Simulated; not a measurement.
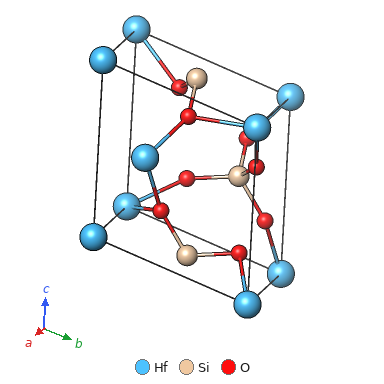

System: La on Hf in HfSiO₄. The picture shows the cell.

Starting cell:
```yaml
crystal:
  lattice:
    - [-3.32250, 3.32250, 3.00750]
    - [3.32250, -3.32250, 3.00750]
    - [3.32250, 3.32250, -3.00750]
  atoms:
    - { symbol: Hf, position: [0.00000, 0.00000, 0.00000] }
    - { symbol: Hf, position: [0.75000, 0.25000, 0.50000] }
    - { symbol: Si, position: [0.25000, 0.75000, 0.50000] }
    - { symbol: Si, position: [0.50000, 0.50000, 0.00000] }
    - { symbol: O, position: [0.13470, 0.31890, 0.81580] }
    - { symbol: O, position: [0.06890, 0.75310, 0.68420] }
    - { symbol: O, position: [0.06890, 0.38470, 0.31580] }
    - { symbol: O, position: [0.50310, 0.31890, 0.18420] }
    - { symbol: O, position: [0.68110, 0.49690, 0.81580] }
    - { symbol: O, position: [0.61530, 0.93110, 0.68420] }
    - { symbol: O, position: [0.24690, 0.93110, 0.31580] }
    - { symbol: O, position: [0.68110, 0.86530, 0.18420] }
```

How it was computed, with an electronic-structure code: plane-wave DFT with PAW datasets, no spin-orbit coupling: charge states of a defect in a supercell, each relaxed, energies with the Fermi level at the host's valence band top, point-charge and alignment terms added, levels over that top; states with a carrier in a band of the host get no energy and no level, and a charge is named only where none of them lies lower; host gap over the whole zone. Level: PBE.

host atoms in supercell 36; wave cutoff 420 eV; k mesh 2×2×2; k shift (0, 0, 0) (mesh steps); xc grid 2; gaussian smearing 0.02 eV; start displacement 0 Å; electrons started on no chosen atoms; host gap 5.309 eV.

Describe the result: the formation energy of each charge state against the Fermi level.

The stable charge changes at 0.78 eV (0/−1) above the valence band top. Of the charges run, the lowest is 0 at the valence band top, −1 at mid-gap and −1 at the conduction band bottom, 5.31 eV higher. With the Fermi level at mid-gap the formation energy is 2.1 eV against the elements' standard states.

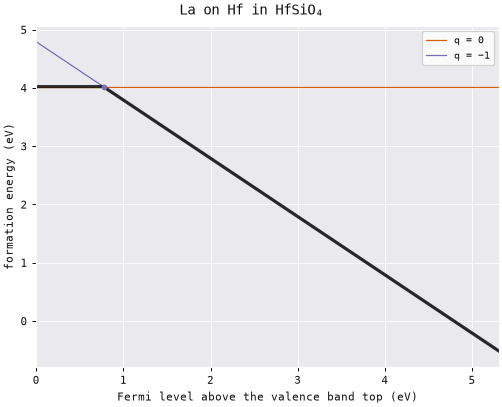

The thick line follows the lowest charge state; the axis spans the host's computed gap.

Note: no random start, atoms held to the supercell's symmetry; small supercell.

Wall-clock times with 36 atoms in the input: PBE single point, 3.3 s; PBE relaxation (2 runs), 21 to 51 s each. They ran on 8 threads of Arm Neoverse V2. Launch command: `dft run input.yaml --threads 8 --pin off --max-ram 16384MiB --backend cpu --events-out ev --progress --plain --runs-dir out`. Each time covers all that its run computed. The machines were shared with other jobs. The program was a development build.
